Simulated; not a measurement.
System: SmIn₃.

Input

```
crystal:
  lattice:
    - [4.61999989, 0.0, 0.0]
    - [0.0, 4.61999989, 0.0]
    - [0.0, 0.0, 4.61999989]
  atoms:
    - { symbol: Sm, position: [0.0, 0.0, 0.0] }
    - { symbol: In, position: [0.0, 0.5, 0.5] }
    - { symbol: In, position: [0.5, 0.0, 0.5] }
    - { symbol: In, position: [0.5, 0.5, 0.0] }
basis:
  ecutwfc: 690
kpoints:
  mp_grid: { grid: [8, 8, 8] }
hamiltonian:
  xc: pbe
  pseudopotentials:
    kind: paw
    paw: { Sm: "pseudopotentials/pbe/nc/lanthanide_3plus/Sm.nc.paw" }
scf:
  occupations: { method: gaussian, width: 0.1 }
output:
  forces: true
  stress: true
  eigenvalues: true
  write_density: true
  write_potential: true
  elf: true
  volumetric_format: npy
relax:
  adjacent_minimum: "off"
  f_tol: 0.01
  max_steps: 80
  cell: { stress_tol: 0.05 }
```

Run with:

```sh
dft run input.yaml --threads 1 --pin off --max-ram 2816MiB --backend cpu --events-out ev --progress --plain --runs-dir out
```

Below, planes, directions and counts refer to the conventional cell (a = 4.69 Å, b = 4.69 Å, c = 4.69 Å, α = 90.00°, β = 90.00°, γ = 90.00°).

The fields are those of the run's last geometry, not of the input's.

Space group Pm-3m; computed without spin polarisation; no Hubbard U on the f states and no spin–orbit coupling.

Computed with DFT PBE, scalar-relativistic, plane waves, PAW; 4f electrons in the core of a trivalent norm-conserving potential.

Q: What can the converged valence pseudo-density and electron localisation function tell about the bonding?

A: Sm–In (3.31 Å): ρ is about 0.14 e/Å³ halfway; the ELF is about 0.20 at the midpoint: no shared electron pair shows on this line.
In–In (3.31 Å): the density is about 0.14 e/Å³ at the midpoint; the ELF is about 0.35 at the midpoint (no localised pair shows between them).

Q: Does the calculation make it a metal, or give it a gap?

A: It has no gap at the Fermi level at this level of theory.

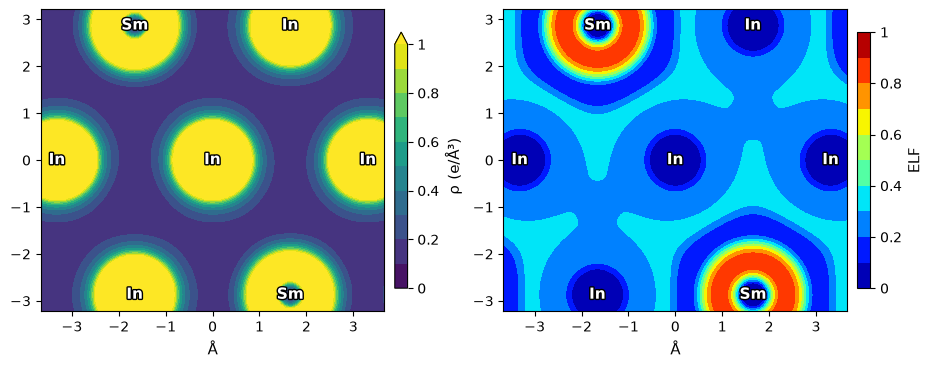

Computed valence pseudo-density and electron localisation function on the (111) plane of the conventional cell, in this order. 

The density is the valence pseudo-density of a pseudopotential calculation; it isn't the true density close to the nuclei.

Cost: the PBE cell relaxation behind this (4 atoms in its input) needed 86 s (wall time) on one thread of Arm Neoverse V1, with a peak memory of 0.5 GiB. The host was shared, so the time is rough. The program was a development build.
